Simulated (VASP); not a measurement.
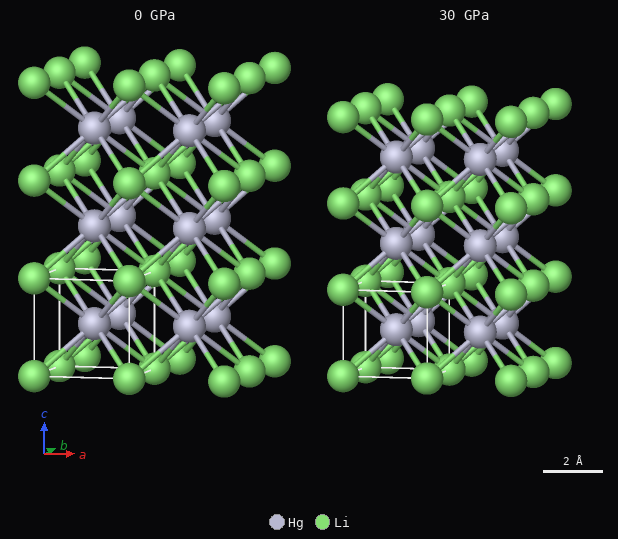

Crystalline LiHg (set up in Pm-3m), relaxed (cell and atoms) at several target pressures. The picture shows the first and the last member. Style: ball-and-stick. Shown: the cell of the calculation, repeated 2 × 2 × 3 with one cell outlined, slightly off an axis.

Computed with VASP 6.6.1: PBE, VASP PAW PBE potentials, recommended. (plane-wave cutoff 600 eV; k-point mesh 8 × 8 × 8; occupations fermi-dirac; smearing width 0.05 eV; no spin polarisation)

```csv
pressure (GPa),volume (Å³/atom),a (Å)
0,18.844,3.353
2,?,?
5,16.634,3.216
10,15.465,3.139
20,13.971,3.035
30,12.979,2.961
```

One row is withheld. What does the calculation give there?

Answer. Murnaghan's form V = V₀(1 + B′P/B₀)^(−1/B′), with V₀ = 18.844 Å³ from the row at zero pressure, fits the other rows with B₀ = 30.4 GPa and B′ = 4.63 (largest miss 0.041 Å³). At 2 GPa it gives 18.844 × (1 + 4.63 × 2/30.4)^(−1/4.63) = 17.792 Å³ per atom. The calculation gives 17.777 Å³/atom (a = 3.288 Å). The estimate is 0.015 Å³/atom too high. From the first member to the last: Hg–Li 2.904 → 2.564 Å.

The whole series:

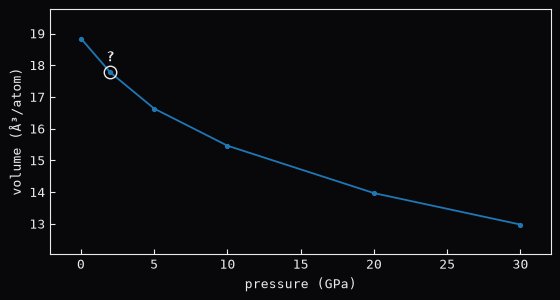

Run times: 6 timed runs behind this (PBE cell relaxation; inputs of 2 atoms) took 18 to 91 s of wall time each (median 40 s), on one MPI rank of Intel Xeon Platinum 8488C (Sapphire Rapids). Launch command: `mpirun -np 1 vasp_std > vasp.out`. The hosts were shared with other jobs.
